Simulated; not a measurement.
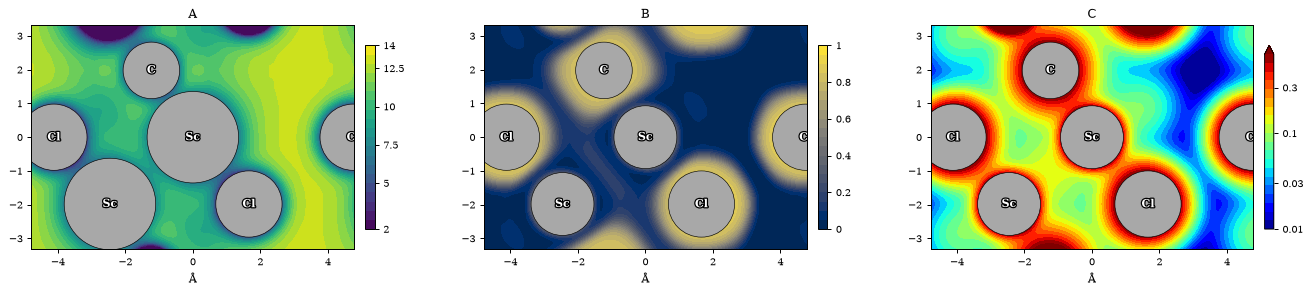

Sc2CCl2: 3 fields on the (110) plane of the conventional cell, with unlabelled colour scales. Grey discs cover the atomic cores.

Space group P-3m1; a structure from a database of computed crystals, not necessarily the ambient phase; started from the database structure prototype, which need not be the ambient phase.

Theory: DFT, PBE, plane waves, PAW.

```cif
data_structure
_symmetry_space_group_name_H-M 'P 1'
_symmetry_Int_Tables_number 1
_cell_length_a 3.4272
_cell_length_b 3.4272
_cell_length_c 8.8646
_cell_angle_alpha 90.000
_cell_angle_beta 90.000
_cell_angle_gamma 120.000
_cell_volume 90.17
loop_
_atom_site_label
_atom_site_type_symbol
_atom_site_fract_x
_atom_site_fract_y
_atom_site_fract_z
_atom_site_occupancy
Sc1 Sc 0.66667 0.33333 0.63849 1
Sc2 Sc 0.33333 0.66667 0.36151 1
C1 C 0.00000 0.00000 0.50000 1
Cl1 Cl 0.66667 0.33333 0.17413 1
Cl2 Cl 0.33333 0.66667 0.82587 1
```

> The panels show electron localisation function, electrostatic potential energy of an electron and valence pseudo-density in some order. Assign them.

Panel A: electrostatic potential energy of an electron (low next to the atoms, rising into the space between them). Panel B: electron localisation function. Panel C: valence pseudo-density. From the grid: Sc–C (2.33 Å): the density is about 0.38 e/Å³ at the midpoint; the ELF peaks at about 0.80 in the valence shell of C, 0.7 Å from its nucleus, and is about 0.25 at the midpoint. Sc–Cl (2.58 Å): ρ at the midpoint is about 0.31 e/Å³; the ELF peaks at about 0.85 in the valence shell of Cl, 0.8 Å from its nucleus, and is about 0.30 at the midpoint.

The PBE single point behind this (5 atoms in its input) needed 0.53 s on 4 threads of Intel Xeon 6975P-C (Granite Rapids), with a peak memory of 0.42 GiB. Launch command: `dft run input.yaml --threads 4 --pin off --max-ram 4608MiB --backend cpu --events-out ev --progress --plain --runs-dir out`. The host was shared, and the program was a development build.
